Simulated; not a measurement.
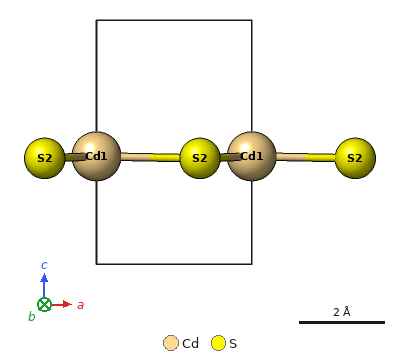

Starting structure of crystalline CdS (set up in P3m1). The picture is a ball-and-stick view of the cell of the calculation, seen along the b axis.

The run lets cell and atoms move.

The calculation used Kohn-Sham DFT of a periodic cell, HSEsol, built-in PAW.

The input:
```yaml
crystal:
  lattice:
    - [4.2611695877, 0.0, 0.0]
    - [-2.1305847939, 3.6902811128, 0.0]
    - [0.0, 0.0, 5.80417294]
  atoms:
    - { symbol: Cd, position: [0.0, 0.0, 0.44269192] }
    - { symbol: S, position: [0.6666666667, 0.3333333333, 0.43430808] }
hamiltonian:
  xc:
    exchange: hjs_pbesol
    correlation: pbesol
    exx: { coeff: 0.25, omega: 0.207 }
  pseudopotentials: { kind: paw }
kpoints:
  mp_grid: { grid: [4, 4, 3] }
scf:
  occupations: { method: fermi_dirac, width: 0.05 }
output:
  forces: true
  stress: true
  eigenvalues: true
relax:
  f_tol: 0.01
  max_steps: 40
  cell: { stress_tol: 0.05 }
```

**Predict the outcome.**

The energy falls by 13.2 meV per atom in 4 accepted moves (5 points after the start). The largest force component goes from 0.026 to 0.00071 eV/Å. Pressure: −1.63 GPa at the start and 0.00 GPa at the end. At 1 point the geometry stayed and the basis and grid were re-selected for the new cell (energy shift of 0.5 meV per atom at most each time). The largest moves relative to the cell, 0.026 Å, are those of Cd1 and S2. Cd1 goes along −c. Largest moves by element: Cd 0.026 Å, S 0.026 Å. The volume changes by −3.1 %, with a = b 4.261 → 4.185 Å (−1.8 %), c 5.804 → 5.830 Å (+0.4 %). Among the contacts that change: Cd1–S2 2.461 → 2.416 Å. The space group (tolerance 0.01 Å) goes from P3m1 (No. 156) to P-6m2 (No. 187).

After the run, drawn alike:

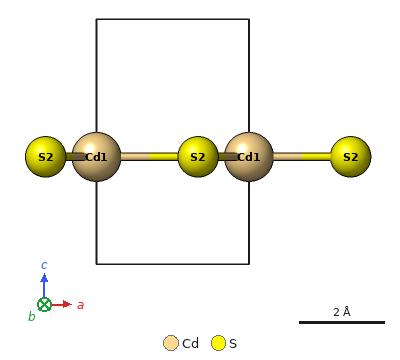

Limits of the set-up: without a dispersion correction the spacing of layers or molecules that only dispersion holds together is unreliable.

Time and hardware: the HSEsol cell relaxation behind this (2 atoms in its input) took 41 s on one NVIDIA H100 GPU, with 2 threads of AMD EPYC 7R13 (Zen 3). The host was shared with other jobs. The program was a development build.
